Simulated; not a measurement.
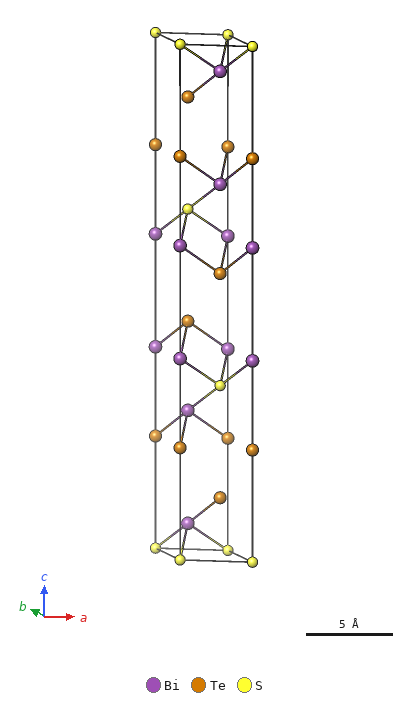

*The structure as given in the input (ball-and-stick view of the cell 3 times as large as that of the calculation, set on its symmetry axes, seen slightly off an axis). An atom can appear more than once, as a periodic image.*

Near neighbours in the periodic cell (some may lie outside the picture): Bi has 3 S at 3.02 Å and 3 Te at 3.05 Å; Te has 3 Bi at 3.05 Å; S has 6 Bi at 3.02 Å.

# Run report: Bi2Te2S, band-structure calculation (part 1 of 2)

The run: band-structure calculation of Bi2Te2S (R-3m, 5 atoms in the cell). Method and program: DFT PBE, spin-orbit coupling, plane waves, PAW.

The structure derives from an entry of the Crystallography Open Database. It belongs to a series of runs on one base structure; here: spin-orbit coupling: bands, spin texture, Fermi surface. Figures and captions count atoms from 1; the log counts them from 0 in places.

**Input file**
```yaml
crystal:
  lattice:
    - [2.143050803, 1.237290958, 10.1492166608]
    - [-2.143050803, 1.237290958, 10.1492166608]
    - [0.0, -2.4745819161, 10.1492166608]
  atoms:
    - { symbol: Bi, position: [0.609532247, 0.609532247, 0.609532247] }
    - { symbol: Bi, position: [0.390467753, 0.390467753, 0.390467753] }
    - { symbol: Te, position: [0.2174215426, 0.2174215426, 0.2174215426] }
    - { symbol: Te, position: [0.7825784574, 0.7825784574, 0.7825784574] }
    - { symbol: S, position: [0.0, 0.0, 0.0] }
basis:
  ecutwfc: 420
  ecutrho_ratio: 4
kpoints:
  mp_grid: { grid: [8, 8, 8] }
  band_path:
    path:
      - [[0.0, 0.0, 0.0], [0.5, 0.5, 0.5], [0.8234253, 0.1765747, 0.5]]
      - [[0.5, -0.1765747, 0.1765747], [0.5, 0.0, 0.0], [0.0, 0.0, 0.0], [0.33828735, -0.33828735, 0.0]]
      - [[0.66171265, 0.0, 0.33828735], [0.5, 0.0, 0.5], [0.0, 0.0, 0.0]]
    npoints: 10
hamiltonian:
  xc: pbe
scf:
  occupations: { method: gaussian, width: 0.05 }
output:
  forces: true
  stress: true
  eigenvalues: true
  populations: true
  eigenstates:
    nscf_kmesh: { grid: [10, 10, 10] }
    de_dk: true
    e_range: [-2.5, 2.823052745747]
  write_density: true
  write_potential: true
  elf: true
  volumetric_format: npy
magnetization:
  noncollinear: true
  spin_orbit: true
```

Command:
```bash
dft run input.yaml --threads 8 --pin off --max-ram 15360MiB --backend cpu --events-out ev --progress --plain --runs-dir out
```

**What the program printed**
```
basis.fft_grid_basis auto: the FFT boxes are laid along the combinations [[1, -1, 0], [0, 1, 0], [0, -1, 1]] of the cell's own vectors, 4.286, 10.447 and 4.286 Å long. The dense box has 30×72×30 points. Along the cell's own vectors, as sized, it would have 72×72×72, 5.76 times as many. Of the 12 symmetry operations that the crystal satisfies within crystal.symmetry.tolerance (time reversal apart; of a slab, those that keep its plane) the dense box along the cell's own vectors carries 12, and the one as laid loses 8 of those. basis.fft_grid_basis: typed keeps the cell's own vectors: state it where this run's energies or levels are differenced outside the engine with another run's, or held beside a run that keeps those vectors. Those combinations have planes normal to reciprocal vector 3, as the cell's own vectors have. Each planar average written beside output.write_density, output.write_potential has a row for each plane of the box: 30. The volumetric files lie along those combinations, not along the cell's own vectors: a cube or XSF file states them, and fields.json those of NumPy files.
Engine: dft, x86_64-unknown-linux-gnu
Pseudopotentials: kind: paw_fr
Pseudopotential: Bi, paw_fr, valence charge 15, recommended cutoff 420 eV (normal), Bi.paw#standard-fr
Pseudopotential: Te, paw_fr, valence charge 16, recommended cutoff 420 eV (normal), Te.paw#standard-fr
Pseudopotential: S, paw_fr, valence charge 6, recommended cutoff 420 eV (normal), S.paw#standard-fr
Functional definition: PBE
  parameter kappa = 0.804
  parameter beta = 0.06672455060314922
  exchange = pbe_x(kappa = kappa, mu = beta*pi^2/3)
  correlation = pbe_c(beta = beta)
non-collinear run that drives no moment, with spin-orbit: no starting moment large enough to seed its density (crystal.atoms[].spin), no starting occupations that ask for one, no magnetisation constraint and no magnetic field, so the semilocal B_xc is pinned to zero
Crystal: 5 atoms, lattice volume = 161.469 Å³
Basis set: ecut = 420 eV, 3159 PW (Γ), FFT grids on a1−a2, a2, −a2+a3, exchange–correlation on 60×144×60 points (8 copies of the dense FFT grid, shifted against one another)
Bands: 82, of which v1, the nominal top of the filled ones, is band 68 counted from 1 (67 counted from 0)
Symmetry: 12 space group operations + 12 with time reversal
Magnetic group: BNS 166.98 (UNI 1328), of the structure as read, at distance tolerance 5.4e-5 Å
k-points: 65 of 512
Projection manifold: j_resolved (fully-relativistic pseudo-atomic orbitals)
Non-local potential: Bi, projectors of the file, l = 0: 2, l = 1: 4, l = 2: 4, l = 3: 4
Non-local potential: Te, projectors of the file, l = 0: 2, l = 1: 4, l = 2: 4, l = 3: 4
Non-local potential: S, projectors of the file, l = 0: 2, l = 1: 4, l = 2: 4
PAW form: soft (Blöchl's): semilocal exchange-correlation on the pseudo side does not see the compensation charge
PAW one-centre angular grid: Bi, 590 points (default); XC on 96 Gauss nodes
PAW one-centre angular grid: Te, 590 points (default); XC on 64 Gauss nodes
PAW one-centre angular grid: S, 110 points (default); XC on 64 Gauss nodes
Initial density: superposition of atomic densities (chi_scale 0.1, normalization cell, long waves kept (reshape's long-wave potential 0.33 eV rms))
Initial wavefunctions: pseudopotential atomic-orbital guess
Functional: x = pbe(κ = 0.804, μ = 0.2195149727645171), c = pbe(β = 0.06672455060314922)
SCF iter   1: F=—  HF=-39745.738510 eV  |F-HF|=—  |Δ(HF+E_count)|=         —  Δρ=1.99e-2  dr2=3.58e0  dr2_m=0.00e0 (ungated)  ethr=3.10e-3  |M|=0.00e0 ∫|m|=0.00e0 μB  |m|>n=0.0e0 m-floor=0.0e0 τ_xc=0.0e0  β_m=0.30  ⟨swp⟩=8.5  Hψ=13259  notcnv=0  defer=32
preconditioner: auto → Resta (q_TF=auto, 2.362 Å⁻¹)  ε∞=4.4  [insulator: Δε(μ)=0.174 eV  Ē_g=8.385 eV  σ=0.050 eV  W_gap=0.99  n_scr=36 (ndim 8)  ℏωp=15.5 eV  f_vac=0.014  D(μ)=0.01/eV (n_scr^D=0)  ε∞_Penn≈4.4]
spin=Noncollinear: Resta preconditioning applied to the charge; magnetization (m_x, m_y, m_z) channels mix plain (no charge-response kernel on spin).
SCF iter   2: F=—  HF=-39745.365325 eV  |F-HF|=—  |Δ(HF+E_count)|=   3.73e-1  Δρ=1.20e-2  dr2=4.35e-1  dr2_m=0.00e0 (ungated)  ethr=3.10e-3  |M|=0.00e0 ∫|m|=0.00e0 μB  |m|>n=0.0e0 m-floor=0.0e0 τ_xc=0.0e0  β_m=0.38  ⟨swp⟩=2.8  Hψ=3405  notcnv=0  defer=530
SCF iter   3: F=—  HF=-39745.319528 eV  |F-HF|=—  |Δ(HF+E_count)|=   4.58e-2  Δρ=6.80e-3  dr2=7.86e-2  dr2_m=0.00e0 (ungated)  ethr=6.40e-4  |M|=0.00e0 ∫|m|=0.00e0 μB  |m|>n=0.0e0 m-floor=0.0e0 τ_xc=0.0e0  β_m=0.58  ⟨swp⟩=2.0  Hψ=3111  notcnv=0  defer=530
SCF iter   4: F=—  HF=-39745.322405 eV  |F-HF|=—  |Δ(HF+E_count)|=   2.88e-3  Δρ=1.82e-3  dr2=5.33e-3  dr2_m=0.00e0 (ungated)  ethr=1.16e-4  |M|=0.00e0 ∫|m|=0.00e0 μB  |m|>n=0.0e0 m-floor=0.0e0 τ_xc=0.0e0  β_m=0.67  ⟨swp⟩=2.0  Hψ=3130  notcnv=0  defer=530
SCF iter   5: F=—  HF=-39745.324716 eV  |F-HF|=—  |Δ(HF+E_count)|=   2.31e-3  Δρ=3.83e-4  dr2=2.63e-4  dr2_m=0.00e0 (ungated)  ethr=7.83e-6  |M|=0.00e0 ∫|m|=0.00e0 μB  |m|>n=0.0e0 m-floor=0.0e0 τ_xc=0.0e0  β_m=0.81  ⟨swp⟩=2.0  Hψ=3273  notcnv=0  defer=530
SCF iter   6: F=—  HF=-39745.325042 eV  |F-HF|=—  |Δ(HF+E_count)|=   3.27e-4  Δρ=1.17e-4  dr2=3.31e-5  dr2_m=0.00e0 (ungated)  ethr=3.87e-7  |M|=0.00e0 ∫|m|=0.00e0 μB  |m|>n=0.0e0 m-floor=0.0e0 τ_xc=0.0e0  β_m=0.90  ⟨swp⟩=2.0  Hψ=3313  notcnv=0  defer=530
SCF iter   7: F=—  HF=-39745.325099 eV  |F-HF|=—  |Δ(HF+E_count)|=   5.71e-5  Δρ=2.29e-5  dr2=9.67e-7  dr2_m=0.00e0 (ungated)  ethr=4.87e-8  |M|=0.00e0 ∫|m|=0.00e0 μB  |m|>n=0.0e0 m-floor=0.0e0 τ_xc=0.0e0  β_m=0.95  ⟨swp⟩=2.0  Hψ=3605  notcnv=0  defer=530
SCF iter   8: F=—  HF=-39745.324980 eV  |F-HF|=—  |Δ(HF+E_count)|=   1.19e-4  Δρ=6.61e-6  dr2=7.94e-8  dr2_m=0.00e0 (ungated)  ethr=1.42e-9  |M|=0.00e0 ∫|m|=0.00e0 μB  |m|>n=0.0e0 m-floor=0.0e0 τ_xc=0.0e0  β_m=0.92  ⟨swp⟩=2.0  Hψ=4876  notcnv=0  defer=530
SCF iter   9: F=—  HF=-39745.324980 eV  |F-HF|=—  |Δ(HF+E_count)|=   7.93e-8  Δρ=1.85e-6  dr2=8.74e-9  dr2_m=0.00e0 (ungated)  ethr=1.17e-10  |M|=0.00e0 ∫|m|=0.00e0 μB  |m|>n=0.0e0 m-floor=0.0e0 τ_xc=0.0e0  β_m=0.96  ⟨swp⟩=2.0  Hψ=4610  notcnv=0  defer=530
SCF iter  10: F=—  HF=-39745.324980 eV  |F-HF|=—  |Δ(HF+E_count)|=   1.83e-8  Δρ=6.57e-7  dr2=2.60e-9  dr2_m=0.00e0 (ungated)  ethr=1.29e-11  |M|=0.00e0 ∫|m|=0.00e0 μB  |m|>n=0.0e0 m-floor=0.0e0 τ_xc=0.0e0  β_m=0.98  ⟨swp⟩=2.0  Hψ=3370  notcnv=0  defer=530
SCF iter  11: F=—  HF=-39745.324980 eV  |F-HF|=—  |Δ(HF+E_count)|=   1.86e-9  Δρ=5.11e-7  dr2=1.62e-9  dr2_m=0.00e0 (ungated)  ethr=3.82e-12  |M|=0.00e0 ∫|m|=0.00e0 μB  |m|>n=0.0e0 m-floor=0.0e0 τ_xc=0.0e0  β_m=0.84  ⟨swp⟩=2.0  Hψ=3243  notcnv=0  defer=530
SCF iter  12: F=—  HF=-39745.324980 eV  |F-HF|=—  |Δ(HF+E_count)|=  5.82e-11  Δρ=1.71e-7  dr2=8.29e-11  dr2_m=0.00e0 (ungated)  ethr=2.38e-12  |M|=0.00e0 ∫|m|=0.00e0 μB  |m|>n=0.0e0 m-floor=0.0e0 τ_xc=0.0e0  β_m=0.89  ⟨swp⟩=2.0  Hψ=2940  notcnv=0  defer=530
SCF iter  13: F=-39745.324980 eV  HF=-39745.324980 eV  |F-HF|=2.18e-11  |Δ(HF+E_count)|=  3.64e-11  Δρ=4.45e-8  dr2=4.90e-12  dr2_m=0.00e0 (ungated)  ethr=1.00e-12  |M|=0.00e0 ∫|m|=0.00e0 μB  |m|>n=0.0e0 m-floor=0.0e0 τ_xc=0.0e0  ⟨swp⟩=14.5  Hψ=16596  notcnv=0
SCF 1 converged in 13 iterations: F = -39745.324980 eV  dr2 = 4.90e-12
  greatest PAW one-centre occupation: 0.997 electrons in one spin orbital (limit 2), on the Te atom at site 3 (counted from 0), in its partial waves of l = 2
```

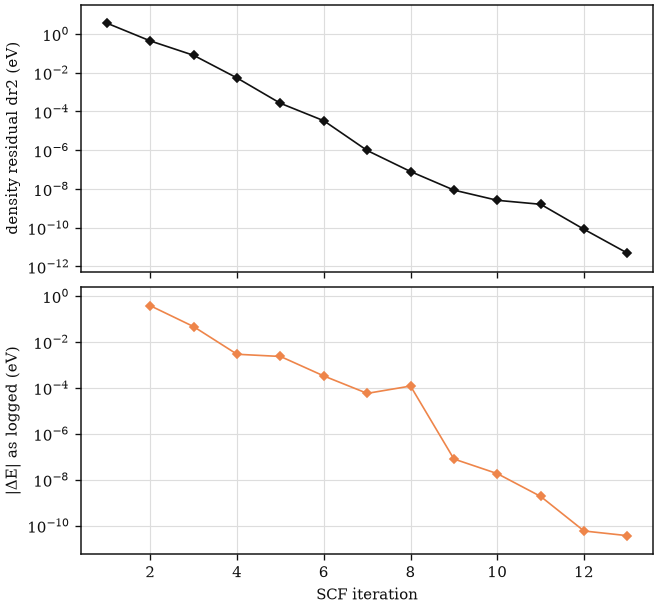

*Convergence of the self-consistent field: density residual dr2 and size of the energy change against the SCF iteration.*

The residual falls at every step.

```
NSCF: frozen V_eff on 73 k-points
NSCF: frozen V_eff on 116 k-points
SCF converged after 13 iterations
Magnetization: |M| = 0.0000 μB,  M = (+0.0000, +0.0000, +0.0000) μB
Absolute magnetization: 0.0000 μB (∫|m|)
  site 0: m = (+0.0000, +0.0000, +0.0000) μB, |m| = 0.0000 μB  (R = 1.25 Å)
  site 1: m = (+0.0000, +0.0000, +0.0000) μB, |m| = 0.0000 μB  (R = 1.25 Å)
  site 2: m = (+0.0000, +0.0000, +0.0000) μB, |m| = 0.0000 μB  (R = 1.26 Å)
  site 3: m = (+0.0000, +0.0000, +0.0000) μB, |m| = 0.0000 μB  (R = 1.26 Å)
  site 4: m = (+0.0000, +0.0000, +0.0000) μB, |m| = 0.0000 μB  (R = 1.25 Å)
Free energy (F): -39745.324980 eV
Harris-Foulkes:  -39745.324980 eV  (|F-HF|=2.18e-11)
Internal energy: -39745.324980 eV  (E = F + TS)
E sigma→0 (E₀):  -39745.324980 eV
Entropy (-TS):   -0.000000 eV (-0.000 meV/atom)
Fermi energy:    8.260773 eV
--- Per-component energies (eV) ---
  E_band       = -770.742925
  E_kinetic    = 1071.713891
  E_local      = -6010.669993  (includes V_loc(G=0)·N_el)
  E_nonlocal   = 533.456939
  E_hartree    = 2779.162650
  E_xc         = -649.843049
  E_vxc        = -585.136587  (∫ρ·V_xc dr)
  E_paw        = -31341.283092  (= ΣΔE_a)
  E_vpaw       = -1338.431395  (= ΣTr[D̂ρ^β])
  E_aug_tail   = -0.001119  (compensation charges beyond the density's cutoff)
  E_ewald      = -6127.861208
  E_smearing   = -0.000000  (= −TS)
  E_closure    = 0.000000  (closes the sum)
  Σ components = -39745.324980   (vs F -39745.324980, Δ=0.00e0)
--- Forces (eV/Å), atoms counted from 1 ---
  atom   1  Bi     0.00000000    -0.00000000     0.05636328
  atom   2  Bi     0.00000000     0.00000000    -0.05636328
  atom   3  Te     0.00000000     0.00000000    -0.13151549
  atom   4  Te     0.00000000    -0.00000000     0.13151549
  atom   5  S      0.00000000     0.00000000    -0.00000000
  max |Σ_I F_I| component: 2.78e-17 eV/Å
--- Stress (GPa, compression-positive) ---
        1.062977       0.000000       0.000000
        0.000000       1.062977       0.000000
        0.000000       0.000000       0.972238
  P = ⅓ Tr σ = 1.0327 GPa (10.327 kbar)
--- Band table (eV; the first three rows and the last of 65) ---
```

Timing: the PBE single point with spin-orbit coupling behind this (5 atoms in its input) took 95 s (wall time) on 8 threads of AMD EPYC 7R43 (Zen 3), with a peak memory of 3.1 GiB. The host was shared with other jobs. The program was a development build.
